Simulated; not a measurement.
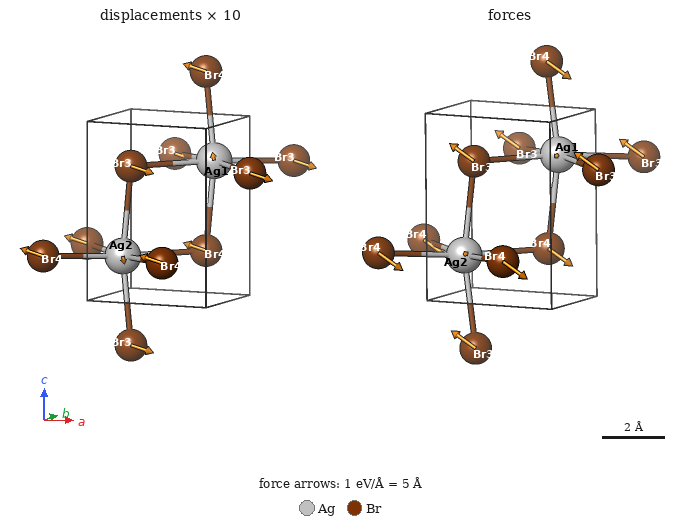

Left: a symmetric starting cell of AgBr, with orange arrows for the displacements applied to it (without the part that the change of the cell carries along). Right: the displaced structure with the computed forces. Besides, the cell is strained by +5.6 % along [3 0 −2], +3.6 % roughly along [1 0 1], +3.4 % along b (volume +13.1 %). The picture is a ball-and-stick view of the cell of the calculation, seen slightly off an axis.

The calculation used an electronic-structure code, DFT PBE, scalar-relativistic, plane waves, PAW. Settings: plane-wave cutoff 420 eV; k-point mesh 10 × 10 × 6; occupations gaussian; smearing width 0.05 eV; no spin polarisation.

### Describe the distortion and the response.

Atoms are displaced by up to 0.08 Å (root mean square over those that move 0.06 Å) relative to the cell: Ag2 0.03 Å along [1 0 −3], Br4 0.08 Å roughly along [−3 0 1]. No relaxation follows. The starting cell wasn't computed here and needn't be at equilibrium, so the pressure needn't be due to the change alone. The pressure is −3.6 GPa (not all of it need come from the change, since the unchanged cell can be under pressure at this level too). The principal stresses (compression positive) are −3.3 GPa roughly along [1 0 1], −3.5 GPa along b, −3.9 GPa along [3 0 −1]. The largest forces, 0.21 eV/Å, act on Br3 and Br4; on Br3 it points along [−2 0 1]. The forces mostly point back along the displacements (cosine −0.92). Among the bonded contacts that change: Ag–Br 2.884 → 3.066 Å, Ag–Br 2.915 → 3.054 Å, Ag–Br 2.963 → 3.024 to 3.098 Å. The space group stays P2_1/m (No. 11).

Time and hardware: the PBE single point behind this (4 atoms in its input) needed 55 s of wall time on one thread (processor not recorded). The command was `dft run input.yaml --threads 1 --pin off --max-ram 1331MiB --backend cpu --events-out ev --progress --plain --runs-dir out`. The program was a development build.
